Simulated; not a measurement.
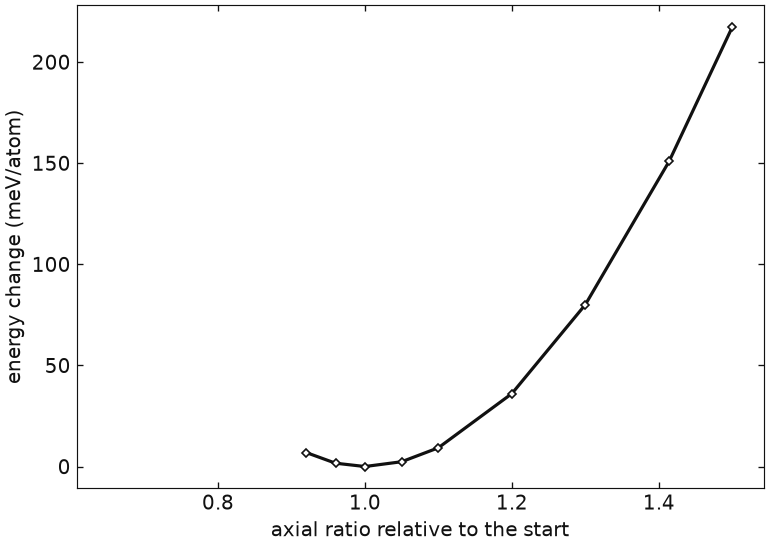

The picture above shows the energy change against relative axial ratio for CsAu, space group Pm-3m (No. 221).

The given structure:
```yaml
crystal:
  lattice:
    - [4.25800, 0.00000, 0.00000]
    - [0.00000, 4.25800, 0.00000]
    - [0.00000, 0.00000, 4.25800]
  atoms:
    - { symbol: Cs, position: [0.50000, 0.50000, 0.50000] }
    - { symbol: Au, position: [0.00000, 0.00000, 0.00000] }
```

Calculation: deformation of a crystal at fixed volume, lengths along the axis scaled against those across it, fractional coordinates fixed, by plane-wave density functional theory with PAW datasets, free energies less that of the undisturbed cell; scalar-relativistic. Level: r2SCAN, no spin polarisation.

- wave cutoff: 500 eV
- k mesh: 8×8×8
- occupations: Gaussian
- smearing width: 0.05 eV
- k shift: (0, 0, 0) (mesh steps)
- start: as given
- path: tetragonal
- axis direction: (0, 0, 1) (Cartesian unit vector)

The points at relative axial ratio 0.650, 0.707, 0.780 and 0.850 are left out of the plot. What values does the calculation give there?

```csv
axial ratio relative to the start,energy change (meV/atom)
0.650,288
0.707,160
0.780,71
0.850,28
```

Limits of the calculation: gap closes along the scan on a mesh chosen for the insulator; reference crystal is not relaxed.

Time and hardware: 13 of the runs behind this (r2SCAN single point; inputs of 2 atoms) took 8.2 to 15 s of wall time each (median 13 s), on one thread of Arm Neoverse V1. Launch command: `dft run input.yaml --threads 1 --pin off --max-ram 2560MiB --backend cpu --events-out ev --progress --plain --runs-dir out`. The hosts were shared, so the times are rough. The program was a development build.
